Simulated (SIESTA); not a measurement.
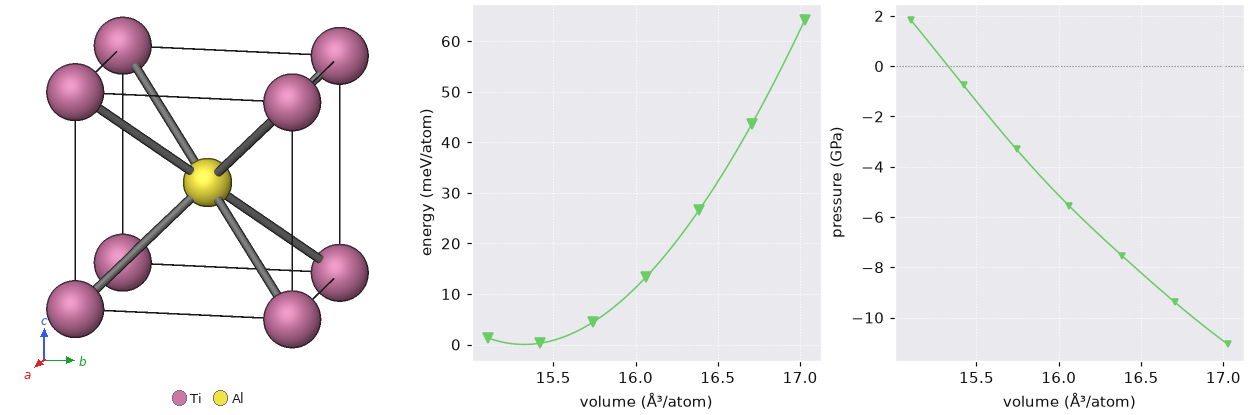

Plotted: energy and pressure against volume for TiAl, space group Pm-3m (No. 221). The conventional cell is drawn beside the plot.

Cell as given: a = 3.179 Å, b = 3.179 Å, c = 3.179 Å, α = 90.00°, β = 90.00°, γ = 90.00°; 2 atoms.

Method: DFT in numerical atomic orbitals with pseudopotentials, no spin polarisation; energies at scaled volumes of the given cell, shape and fractions fixed, counted from the fit's minimum, third-order Birch-Murnaghan fit (SIESTA 5.4.2). Level: LDA.

| setting | value |
| --- | --- |
| k mesh | 8×8×8 |
| occupations | Fermi–Dirac |
| smearing width | 0.05 eV |
| potentials | PseudoDojo 0.4 standard, converted to PSML, two zetas on semicore shells |
| program settings | basis DZP, mesh cutoff 800 Ry |

Q: What equilibrium volume and bulk modulus follow from the curve?

A: A third-order Birch–Murnaghan fit gives V0 = 15.32 Å³/atom, B0 = 129 GPa and B′ = 4.0.

Q: What does the pressure do across the range?

A: It falls from 1.84 GPa at volume 15.10 Å³/atom to −11.07 GPa at 17.03 Å³/atom, and changes sign near 15.33 Å³/atom.

Keep in mind: mulliken charges mean little with such far-reaching orbitals.

Run time: a run of the LDA equation of state behind this (2 atoms in its input) took 13 min of wall time on one thread of Arm Neoverse V2. The host was shared with other jobs.
